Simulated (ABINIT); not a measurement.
## Bi: optical-spectrum calculation (part 1 of 2)

The run: optical-spectrum calculation of Bi (Im-3m, 1 atom in the cell). Method and program: Kohn-Sham DFT of a periodic cell, LDA, PseudoDojo NC SR LDA v0.4 stringent, no spin polarisation (ABINIT 10.8.3).

The structure derives from a Materials Project entry.

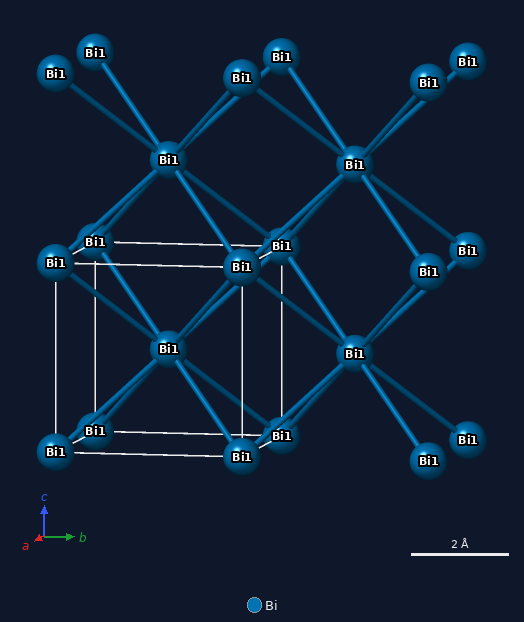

*The input geometry (ball-and-stick view of the cell 2 times as large as that of the calculation, set on its symmetry axes, repeated 1 × 2 × 2, seen slightly off an axis; atoms are numbered from 1 in the order of the input). An atom can appear more than once, as a periodic image.*

Near neighbours in the periodic cell (some may lie outside the picture): Bi has 8 Bi at 3.43 Å.

### Summary

```tsv
quantity	value
outcome	converged
space group (tolerance 0.01 Å)	Im-3m (229)
electrons treated	23
free energy	−6317.5750 eV
Fermi energy	9.817 eV
pressure	−8.32 GPa
largest force (length of the vector)	under 0.001 eV/Å
hardware	1 thread of Arm Neoverse V2, 24 GiB of memory available, shared host
```

### Remarks

Points of doubt noted for this run: no intraband term. Spin–orbit coupling is left out, which matters for Bi. The cell is under a tension of 8.3 GPa at this level, so it is not at its equilibrium volume.

### Input file
```
# Datasets
ndtset 3

# Pseudopotentials
pp_dirpath "./"
pseudos "Bi.upf"

# Structure
acell 6.4854235633 6.4854235633 6.4854235633
rprim
    -0.5773502692     0.5773502692     0.5773502692
     0.5773502692    -0.5773502692     0.5773502692
     0.5773502692     0.5773502692    -0.5773502692
ntypat 1
znucl 83
natom 1
typat 1
xred
            0.0            0.0            0.0

# Plane-wave basis
ecut 32.0

# k points
ngkpt 12 12 12
nshiftk 2
shiftk
     0.2500000000     0.2500000000     0.2500000000
    -0.2500000000    -0.2500000000    -0.2500000000
istwfk *1

# Exchange and correlation
ixc 7

# Bands and occupations
occopt 4
tsmear 0.2 eV

# SCF cycle
nstep 80

# Output
iomode 3
prteig 0
prtebands 0

# Dataset 1: ground state
nband1 16
tolvrs1 1.0e-12
prtden1 1
prtwf1 0
kptopt1 1

# Dataset 2: empty bands at fixed density
iscf2 -3
getden2 1
nband2 28
nbdbuf2 4
tolwfr2 1.0e-12
nstep2 120
prtden2 0
kptopt2 1

# Dataset 3: wave functions and velocity matrix elements in the full zone
optdriver3 8
wfk_task3 "wfk_optics_fullbz"
getwfk3 2
nband3 24
kptopt3 1
prtevk3 1
inclvkb3 2
```

### File optic.abi
```
&FILES
 ddkfile_1 = 'runo_DS3_1_EVK.nc',
 ddkfile_2 = 'runo_DS3_2_EVK.nc',
 ddkfile_3 = 'runo_DS3_3_EVK.nc',
 wfkfile = 'runo_DS3_WFK.nc'
/
&PARAMETERS
 broadening = 0.007350,
 domega = 0.002,
 maxomega = 0.8,
 scissor = 0.000000,
 tolerance = 0.002
/
&COMPUTATIONS
 num_lin_comp = 1,
 lin_comp = 11,
 num_nonlin_comp = 0
/
```

Launched with:
```bash
abinit run.abi > log 2>&1
optic optic.abi > optic.log 2>&1
```

### Log
```
.Version 10.8.3 of ABINIT
 DATASET    1 : space group Im -3 m (#229); Bravais cI (body-center cubic)
================================================================================
 Values of the parameters that define the memory need for DATASET  1.
     intxc =       0    ionmov =       0      iscf =       7    lmnmax =       6
     lnmax =       6     mgfft =      36  mpssoang =       3    mqgrid =    3001
     natom =       1  nloc_mem =       1    nspden =       1   nspinor =       1
    nsppol =       1      nsym =      48    n1xccc =    2501    ntypat =       1
    occopt =       4   xclevel =       1
       mpw =        1854          nfft =       46656          nkpt =         112
================================================================================
================================================================================

 DATASET    2 : space group Im -3 m (#229); Bravais cI (body-center cubic)
================================================================================
 Values of the parameters that define the memory need for DATASET  2.
     intxc =       0    ionmov =       0      iscf =      -3    lmnmax =       6
     lnmax =       6     mgfft =      36  mpssoang =       3    mqgrid =    3001
     natom =       1  nloc_mem =       1    nspden =       1   nspinor =       1
    nsppol =       1      nsym =      48    n1xccc =    2501    ntypat =       1
    occopt =       4   xclevel =       1
       mpw =        1854          nfft =       46656          nkpt =         112
================================================================================
================================================================================

 DATASET    3 : space group Im -3 m (#229); Bravais cI (body-center cubic)
================================================================================
 Values of the parameters that define the memory need for DATASET  3.
     intxc =       0    ionmov =       0      iscf =       7    lmnmax =       6
     lnmax =       6     mgfft =      36  mpssoang =       3    mqgrid =    3001
     natom =       1  nloc_mem =       1    nspden =       1   nspinor =       1
    nsppol =       1      nsym =      48    n1xccc =    2501    ntypat =       1
    occopt =       4   xclevel =       1
       mpw =        1854          nfft =       46656          nkpt =         112
================================================================================
================================================================================

--------------------------------------------------------------------------------
------------- Echo of variables that govern the present computation ------------
--------------------------------------------------------------------------------
 -outvars: echo values of preprocessed input variables --------
            acell      6.4854235633E+00  6.4854235633E+00  6.4854235633E+00 Bohr
              amu      2.08980370E+02
             ecut      3.20000000E+01 Hartree
           getden1          0
           getden2          1
           getden3          0
           getwfk1          0
           getwfk2          0
           getwfk3          2
             iscf1          7
             iscf2         -3
             iscf3          7
              ixc           7
           jdtset        1    2    3
                       outvar_i_n : Printing only first  50 k-points.
         kptrlatt       12    0   12      0   12   12    -12  -12    0
          kptrlen      8.98646650E+01
            natom           1
            nband1         16
            nband2         28
            nband3         24
           nbdbuf1          0
           nbdbuf2          4
           nbdbuf3          0
           ndtset           3
            ngfft          36      36      36
             nkpt         112
            nstep1         80
            nstep2        120
            nstep3         80
             nsym          48
           ntypat           1
                       prtocc : prtvol=0, do not print more k-points.
                       prtocc : prtvol=0, do not print more k-points.
                       prtocc : prtvol=0, do not print more k-points.
           occopt           4
        optdriver1          0
        optdriver2          0
        optdriver3          8
           prtden1          1
           prtden2          0
           prtden3          1
        prtebands           0
           prteig           0
           prtevk1          0
           prtevk2          0
           prtevk3          1
            prtwf1          0
            prtwf2          1
            prtwf3          1
            rprim     -5.7735026920E-01  5.7735026920E-01  5.7735026920E-01
                       5.7735026920E-01 -5.7735026920E-01  5.7735026920E-01
                       5.7735026920E-01  5.7735026920E-01 -5.7735026920E-01
           shiftk      5.00000000E-01  5.00000000E-01 -5.00000000E-01
          spgroup         229
           tolvrs1     1.00000000E-12
           tolvrs2     0.00000000E+00
           tolvrs3     0.00000000E+00
           tolwfr1     0.00000000E+00
           tolwfr2     1.00000000E-12
           tolwfr3     0.00000000E+00
           tsmear      7.34986444E-03 Hartree
            typat      1
         wfk_task1          0
         wfk_task2          0
         wfk_task3          7
                       outvars : Printing only first  50 k-points.
            znucl       83.00000

================================================================================

 chkinp: Checking input parameters for consistency, jdtset=   1.

 chkinp: Checking input parameters for consistency, jdtset=   2.

 chkinp: Checking input parameters for consistency, jdtset=   3.

================================================================================
== DATASET  1 ==================================================================

--- !DatasetInfo
iteration_state: {dtset: 1, }
dimensions: {natom: 1, nkpt: 112, mband: 16, nsppol: 1, nspinor: 1, nspden: 1, mpw: 1854, }
cutoff_energies: {ecut:  32.0, pawecutdg:  -1.0, }
electrons: {nelect:   2.30000000E+01, charge:   0.00000000E+00, occopt:   4.00000000E+00, tsmear:   7.34986444E-03, }
meta: {optdriver: 0, ionmov: 0, optcell: 0, iscf: 7, paral_kgb: 0, }
...

 Exchange-correlation functional for the present dataset will be:
  LDA: Perdew-Wang 92 LSD fit to Ceperley-Alder data - ixc=7
  J.P.Perdew and Y.Wang, PRB 45, 13244 (1992)

 Real(R)+Recip(G) space primitive vectors, cartesian coordinates (Bohr,Bohr^-1):
 R(1)= -3.7443610  3.7443610  3.7443610  G(1)=  0.0000000  0.1335341  0.1335341
 R(2)=  3.7443610 -3.7443610  3.7443610  G(2)=  0.1335341  0.0000000  0.1335341
 R(3)=  3.7443610  3.7443610 -3.7443610  G(3)=  0.1335341  0.1335341  0.0000000
 Unit cell volume ucvol=  2.0998736E+02 bohr^3
 Angles (23,13,12)=  1.09471221E+02  1.09471221E+02  1.09471221E+02 degrees

 getcut: wavevector=  0.0000  0.0000  0.0000  ngfft=  36  36  36
         ecut(hartree)=     32.000   => boxcut(ratio)=   2.17984

--- Pseudopotential description ------------------------------------------------
- pspini: atom type   1  psp file is ./Bi.upf
  83.00000  23.00000  180309                  znucl, zion, pspdat
12 -1012 2 -1 1454                            pspcod,pspxc,lmax,lloc,mmax
     nproj     2     2     2

   6.55564937E+02                                ecore*ucvol(ha*bohr**3)
--------------------------------------------------------------------------------

================================================================================

--- !BeginCycle
iteration_state: {dtset: 1, }
solver: {iscf: 7, nstep: 80, nline: 4, wfoptalg: 0, }
tolerances: {tolvrs: 1.00E-12, }
...

     iter   Etot(hartree)      deltaE(h)  residm     vres2
 ETOT  1  -232.09671720311    -2.321E+02 1.570E-01 7.853E-01
 ETOT  2  -232.16643794377    -6.972E-02 2.095E-02 6.879E-01
 ETOT  3  -232.16659041462    -1.525E-04 1.250E-03 4.589E-02
 ETOT  4  -232.16659818768    -7.773E-06 1.063E-03 2.342E-03
 ETOT  5  -232.16659883339    -6.457E-07 7.527E-04 5.072E-05
 ETOT  6  -232.16659884689    -1.351E-08 7.581E-04 3.218E-07
 ETOT  7  -232.16659884696    -7.176E-11 3.034E-04 5.141E-09
 ETOT  8  -232.16659884697    -9.152E-12 3.441E-04 1.992E-10
 ETOT  9  -232.16659884699    -1.393E-11 9.178E-05 5.802E-14

 At SCF step    9       vres2   =  5.80E-14 < tolvrs=  1.00E-12 =>converged.

 Cartesian components of stress tensor (hartree/bohr^3)
  sigma(1 1)=  2.82863667E-04  sigma(3 2)=  0.00000000E+00
  sigma(2 2)=  2.82863667E-04  sigma(3 1)=  0.00000000E+00
  sigma(3 3)=  2.82863667E-04  sigma(2 1)=  0.00000000E+00
```
